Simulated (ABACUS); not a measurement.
## W2C: 7 runs along one coordinate

System: W2C (3 atoms in the cell).
Method: Kohn-Sham DFT of a periodic cell, PBE, PseudoDojo NC SR 0.4.1 PBE standard, no spin polarisation (ABACUS 3.10.1).

The 7 runs differ only in the geometry, by an even scaling of the cell at fixed fractional positions. The structure derives from a Materials Project entry.

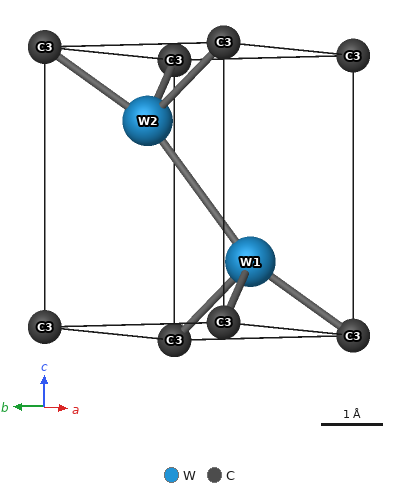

Figure 1. The structure of run 4 (ball-and-stick view of the cell of the calculation, seen at an oblique angle; atoms are numbered from 1 in the order of the input).

**The input of run 4**
```
INPUT_PARAMETERS
suffix              W2C
calculation         scf
basis_type          lcao
pseudo_dir          ./
orbital_dir         ./
symmetry            1
dft_functional      pbe
ecutwfc             100
pseudo_rcut         10
nspin               1
nbands              20
ks_solver           genelpa
smearing_method     fd
smearing_sigma      0.00367493
scf_thr             1e-07
scf_nmax            100
mixing_type         broyden
mixing_beta         0.7
cal_force           1
cal_stress          1
out_mul             1
out_chg             1
out_pot             2
out_elf             1
```

**File STRU of run 4**
```
ATOMIC_SPECIES
W 183.8400 W.upf
C 12.0110 C.upf

NUMERICAL_ORBITAL
W_confined-atom_7au_3s2p2d1f.orb
C_confined-atom_6au_2s2p1d.orb

LATTICE_CONSTANT
1.8897261246

LATTICE_VECTORS
3.0700456420 0.0000000000 0.0000000000
-1.5350228210 2.6587375167 0.0000000000
0.0000000000 0.0000000000 4.6784280000

ATOMIC_POSITIONS
Direct

W
0.0
2
0.6666666667 0.3333333333 0.2536690000 1 1 1
0.3333333333 0.6666666667 0.7463310000 1 1 1

C
0.0
1
0.0000000000 0.0000000000 0.0000000000 1 1 1
```

**File KPT of run 4**
```
K_POINTS
0
Gamma
10 10 6 0 0 0
```

Command:
```bash
OMP_NUM_THREADS=1 mpirun -np 4 abacus > log
```

Run 5 differs from it as follows:
```diff
-out_chg             1
-out_pot             2
-out_elf             1
-3.0700456420 0.0000000000 0.0000000000
--1.5350228210 2.6587375167 0.0000000000
-0.0000000000 0.0000000000 4.6784280000
+3.0903776626 0.0000000000 0.0000000000
+-1.5451888313 2.6763455631 0.0000000000
+0.0000000000 0.0000000000 4.7094118698
```

**Results, with one run withheld**

```tsv
run	volume per atom (Å³)	free energy per atom, from the lowest run given (meV)	pressure (GPa)
1	11.965	54.40	23.88
2	12.220	23.55	15.13
3	12.475	5.85	7.28
4	12.729	0.00	0.22
5	12.984	?	?
6	13.238	19.14	−11.83
7	13.493	42.09	−16.95
```

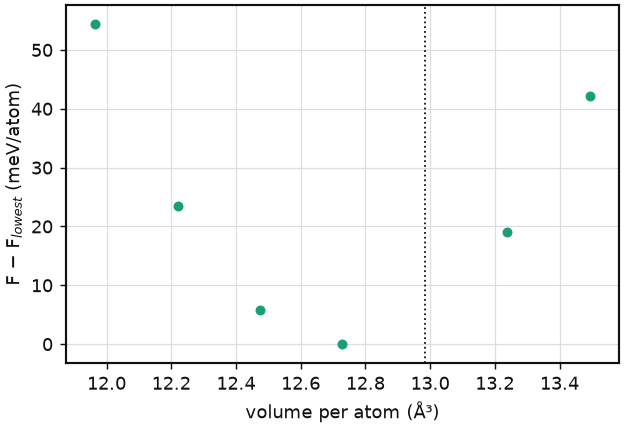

Figure 2. Free energy per atom of the runs given; the dotted line marks run 5.

What should run 5 give?

A cubic polynomial in V^(−2/3) (the Birch–Murnaghan form), fitted to the 6 runs given, misses them by at most 0.02 meV per atom. With x = V^(−2/3) − 0.18402 Å⁻², it reads F = 0.41521 + 1191.1 x + 8.8782e+05 x² + 7.1481e+05 x³ (meV per atom). At run 5 it gives 4.81 meV per atom, and the run itself gives 4.79. The slope of the fit gives a pressure −dF/dV of −6.13 GPa there, and the run prints −6.13 GPa. The fit has its minimum at 12.737 Å³ per atom, where V d²F/dV² gives 333 GPa. Cell shape and fractional positions are held, so this is the stiffness under even scaling; the relaxed bulk modulus wasn't computed.

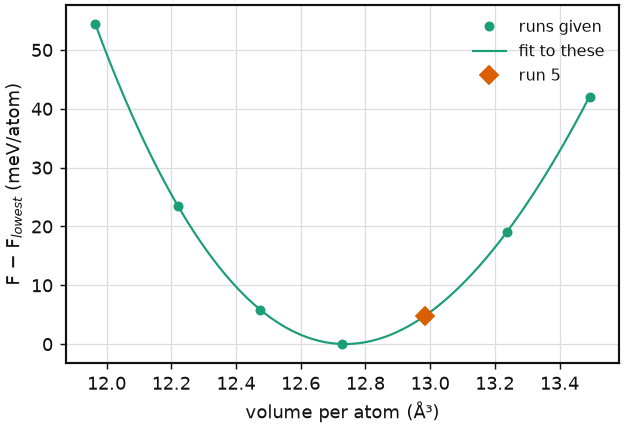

Figure 3. The fit and the withheld run.

**Some lines of the output (run 5)**
```
[...]
 E_Fermi        1.5042898974         20.4669140481
 E_Fermi        1.5300163593         20.8169405200
 E_Fermi        1.5272089119         20.7787432383
 E_Fermi        1.5281356388         20.7913520039
 E_Fermi        1.5284394435         20.7954854789
 E_Fermi        1.5284243912         20.7952806830
 E_Fermi        1.5284275810         20.7953240820
 E_Fermi        1.5284275915         20.7953242249
 E_KS(sigma->0) -315.4271901189      -4291.6070897458
 E_Fermi        1.5284275761         20.7953240148
 final etot is -4291.6165264 eV
 EFERMI = 20.795324015 eV
 TOTAL-PRESSURE: -61.323550 KBAR
 !FINAL_ETOT_IS -4291.6165263675975439 eV
```

Notes: Points of doubt noted for this run: home made orbitals. Spin–orbit coupling is left out, which matters for W.

Wall times with 3 atoms in the input: PBE equation of state (6 runs), 8.1 to 8.7 s each; PBE single point, 9.6 s. They ran on 4 MPI ranks of AMD EPYC 7B13 (Zen 3). The times give a sense of scale, and aren't a controlled comparison. The hosts were shared with other jobs.
